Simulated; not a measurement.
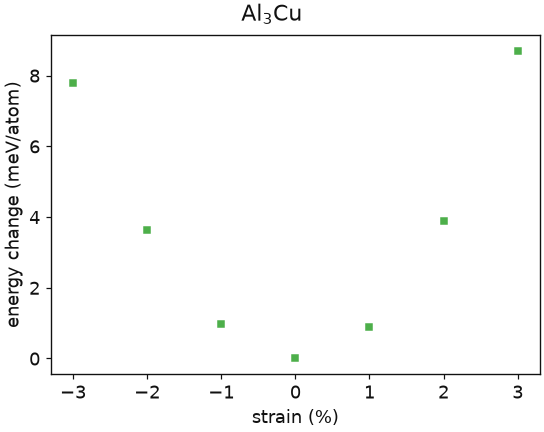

The figure shows the energy change against strain for Al₃Cu, space group P4/mmm (No. 123).

The given structure:
```yaml
crystal:
  lattice:
    - [2.77378, 0.00000, 0.00000]
    - [0.00000, 2.77378, 0.00000]
    - [0.00000, 0.00000, 7.59186]
  atoms:
    - { symbol: Al, position: [0.00000, 0.00000, 0.50000] }
    - { symbol: Al, position: [0.50000, 0.50000, 0.22264] }
    - { symbol: Al, position: [0.50000, 0.50000, 0.77736] }
    - { symbol: Cu, position: [0.00000, 0.00000, 0.00000] }
```

How it was computed, with an electronic-structure code: energy, stress and cell of a relaxed crystal along a series of strains, atoms and what the cell freedom names relaxed within the symmetry; stress is positive in compression; plane waves with PAW datasets, Γ-centred k mesh; energies extrapolated to zero smearing. Level: r2SCAN, no spin polarisation.

| setting | value |
| --- | --- |
| wave cutoff | 500 eV |
| k mesh | 18×18×8 |
| occupations | Gaussian |
| smearing width | 0.1 eV |
| strain kind | uniaxial along c |
| cell freedom | lengths a and b free, angles held |

From this curve and the settings, what does the calculation give for the stress zz, volume change and c/a at the same points?

The stress zz falls from 5.23 GPa at strain −3 % to −6.10 GPa at 3 %, and changes sign near 0 %. The volume change rises from −1.64 % at strain −3 % to 2.04 % at 3 %. The c/a rises from 2.6365 at strain −3 % to 2.8324 at 3 %.

```csv
strain (%),stress zz (GPa),volume change (%),c/a
-3,5.23,-1.64,2.6365
-2,3.64,-1.19,2.6713
-1,1.95,-0.69,2.7055
0,-0.04,0.00,2.7370
1,-2.18,0.62,2.7696
2,-4.27,1.35,2.8006
3,-6.10,2.04,2.8324
```

Wall-clock times with 4 atoms in the input: r2SCAN single point, 34 s; r2SCAN cell relaxation (6 runs), 1.7 to 2.3 min each. They ran on one thread of Intel Xeon Platinum 8259CL (Skylake/Cascade Lake). Launch command: `dft run input.yaml --threads 1 --pin off --max-ram 2560MiB --backend cpu --events-out ev --progress --plain --runs-dir out`. This isn't a like-for-like benchmark. The hosts were shared, so the times are rough. The program was a development build.
